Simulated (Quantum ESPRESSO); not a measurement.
## A series of single points on PtSe$_{2}$

System: PtSe$_{2}$ (P-3m1, 3 atoms in the cell).
Method: Kohn-Sham DFT of a periodic cell, PBEsol, GBRV 1.5 PBEsol, no spin polarisation (Quantum ESPRESSO 7.5).

The 7 runs differ only in the geometry, by an even scaling of the cell at fixed fractional positions. The structure derives from an entry of the Crystallography Open Database.

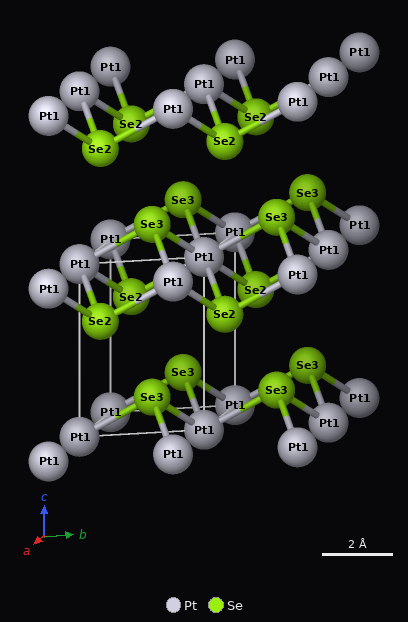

Figure 1. The structure of run 4 (ball-and-stick view of the cell of the calculation, repeated 2 × 2 × 2, seen slightly off an axis; atoms are numbered from 1 in the order of the input). An atom can appear more than once, as a periodic image.

**Input file of run 4**
```
&CONTROL
  calculation = 'scf'
  prefix = 'pwscf'
  outdir = './tmp'
  pseudo_dir = './pseudo'
  tprnfor = .true.
  tstress = .true.
  disk_io = 'low'
/
&SYSTEM
  ibrav = 0
  celldm(1) = 8
  nat = 3
  ntyp = 2
  ecutwfc = 45
  ecutrho = 360
  nbnd = 21
  occupations = 'smearing'
  smearing = 'fd'
  degauss = 0.00367493
/
&ELECTRONS
  conv_thr = 6d-10
  electron_maxstep = 120
  mixing_beta = 0.5
/
ATOMIC_SPECIES
Pt   195.0840 pt_pbesol_v1.4.uspp.F.UPF
Se    78.9710 se_pbesol_v1.uspp.F.UPF
CELL_PARAMETERS alat
  0.8796675110133   0.0000000000000   0.0000000000000
 -0.4398337555066   0.7618144114229   0.0000000000000
  0.0000000000000   0.0000000000000   1.1957242053570
ATOMIC_POSITIONS crystal
Pt     0.0000000000    0.0000000000    0.0000000000
Se     0.6666666667    0.3333333333    0.7500000000
Se     0.3333333333    0.6666666667    0.2500000000
K_POINTS automatic
8 8 5 0 0 0
```

**File pp_density.in of run 4**
```
&INPUTPP
  prefix = 'pwscf'
  outdir = './tmp'
  filplot = 'density.dat'
  plot_num = 0
/
&PLOT
  nfile = 1
  filepp(1) = 'density.dat'
  iflag = 3
  output_format = 6
  fileout = 'density.cube'
/
```

**File pp_potential.in of run 4**
```
&INPUTPP
  prefix = 'pwscf'
  outdir = './tmp'
  filplot = 'potential.dat'
  plot_num = 11
/
&PLOT
  nfile = 1
  filepp(1) = 'potential.dat'
  iflag = 3
  output_format = 6
  fileout = 'potential.cube'
/
```

Command:
```bash
OMP_NUM_THREADS=1 mpirun -n 2 pw.x -nk 2 -in pw.in > pw.out
OMP_NUM_THREADS=1 mpirun -n 1 pp.x -in pp_density.in > pp_density.out
OMP_NUM_THREADS=1 mpirun -n 1 pp.x -in pp_potential.in > pp_potential.out
```

Lattice vectors (Å) and fractional positions of run 4:
```
   3.724000    0.000000    0.000000
  -1.862000    3.225079    0.000000
   0.000000    0.000000    5.062000
Pt  0.000000  0.000000  0.000000
Se  0.666667  0.333333  0.750000
Se  0.333333  0.666667  0.250000
```

Run 3 has the same physical settings and fractional positions; its lattice vectors (Å) are:
```
   3.699006    0.000000    0.000000
  -1.849503    3.203433    0.000000
   0.000000    0.000000    5.028026
```

**Results, with one run withheld**

```csv
run,volume per atom (Å³),"free energy per atom, from the lowest run given (meV)",pressure (GPa)
1,19.049,51.71,11.64
2,19.455,26.58,7.98
3,19.860,?,?
4,20.265,1.64,1.81
5,20.671,0.00,−0.78
6,21.076,4.58,−3.08
7,21.481,14.65,−5.13
```

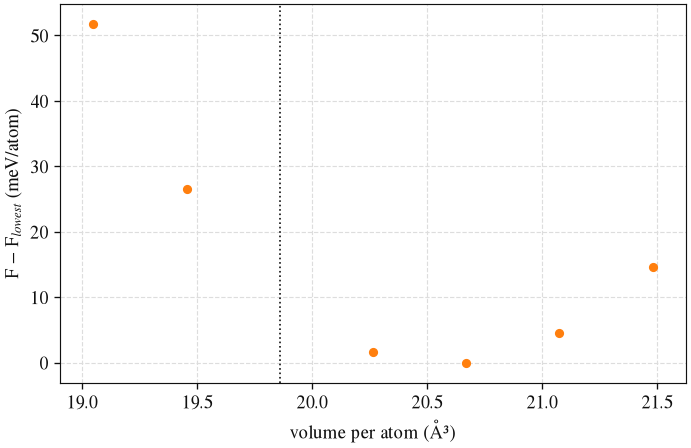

Figure 2. Free energy per atom of the runs given; the dotted line marks run 3.

Fit the runs given and predict run 3.

A cubic polynomial in V^(−2/3) (the Birch–Murnaghan form), fitted to the 6 runs given, misses them by at most 0.01 meV per atom. With x = V^(−2/3) − 0.13437 Å⁻², it reads F = 1.215 + 2430.7 x + 1.0508e+06 x² + 2.9909e+06 x³ (meV per atom). At run 3 it gives 10.22 meV per atom, and the run itself gives 10.20. The slope of the fit gives a pressure −dF/dV of 4.87 GPa there, and the run prints 4.72 GPa. The two needn't agree exactly: the fit is approximate, and the printed stress carries an error of its own. The fit has its minimum at 20.569 Å³ per atom, where V d²F/dV² gives 128 GPa. Cell shape and fractional positions are held, so this is the stiffness under even scaling; the relaxed bulk modulus wasn't computed and can be far lower in a crystal of layers, chains or molecules like this one.

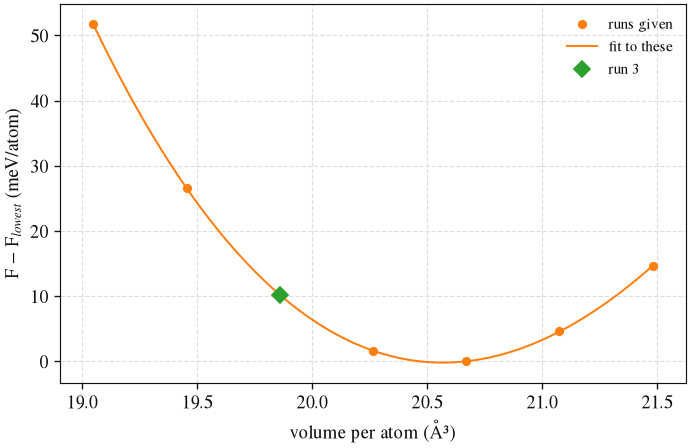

Figure 3. The fit and the withheld run.

**Some lines of the output (run 3)**
```
[...]
     total energy              =    -296.26579689 Ry
     total energy              =    -296.89367350 Ry
     total energy              =    -297.24236256 Ry
     total energy              =    -297.24855126 Ry
     total energy              =    -297.24877185 Ry
     total energy              =    -297.24883760 Ry
     total energy              =    -297.24884007 Ry
     total energy              =    -297.24884052 Ry
     total energy              =    -297.24884056 Ry
     the Fermi energy is    11.4939 ev
!    total energy              =    -297.24884057 Ry
     The total energy is F=E-TS. E is the sum of the following terms:
     Computing stress (Cartesian axis) and pressure
          total   stress  (Ry/bohr**3)                   (kbar)     P=       47.19
```

Notes on the run: negative rho. Spin–orbit coupling is left out, which matters for Pt.

Cost: 7 timed runs behind this (PBEsol single point; inputs of 3 atoms) needed 19 to 32 s of wall time each (median 19 s), on 2 MPI ranks of Arm Neoverse V2 or Intel Xeon Platinum 8375C (Ice Lake). The hosts were shared with other jobs.
